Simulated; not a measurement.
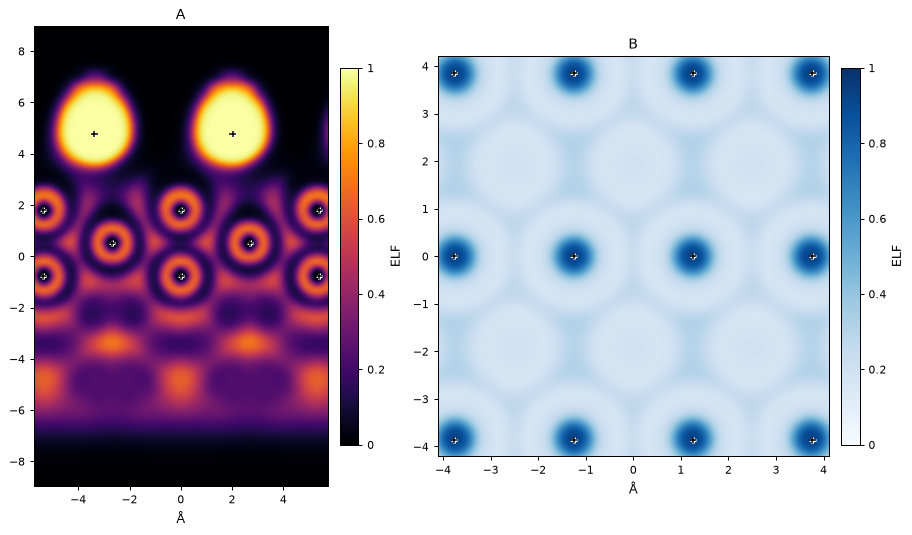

The electron localisation function of 2 systems, each on a plane through atoms (crosses mark nuclei in the plane).

Theory: DFT PBE, scalar-relativistic, plane waves, PAW.

System 1: Cu, the (100) plane of the conventional cell. Space group P6₃/mmc; a cell that goes back to a database of computed crystals (as listed there, or changed since), not necessarily the ambient phase; computed pressure about 26 GPa in this cell; computed without spin polarisation.

```
Cu
1.0
     2.51039    0.00000    0.00000
    -1.25519    2.17406    0.00000
     0.00000    0.00000    3.85947
Cu
2
Direct
  0.33333 0.66667 0.25000
  0.66667 0.33333 0.75000
```

System 2: Ti6H (slab), the (11̄0) plane of the calculation cell, a cut from vacuum to vacuum. Not relaxed (largest force 0.8 eV/Å); computed without spin polarisation.

Match each panel to its system.

Panel A is system 2, Ti6H: the plane holds Ti and H. Ti–Ti (2.56 Å): the ELF is about 0.15 at the midpoint; no localised pair shows between them. Panel B is system 1, Cu: the plane holds Cu. Cu–Cu (2.51 Å): the ELF is about 0.20 at the midpoint; no shared electron pair shows on this line.

Cost: of two timed runs behind this (PBE single point; inputs of 2 to 7 atoms), the shorter took 12 s of wall time and the longer 42 s, on one thread of Arm Neoverse V2. Launch command of the longer: `dft run input.yaml --threads 1 --pin off --max-ram 3072MiB --backend cpu --events-out ev --progress --plain --runs-dir out`. The hosts were shared, so the times are rough. The program was a development build.
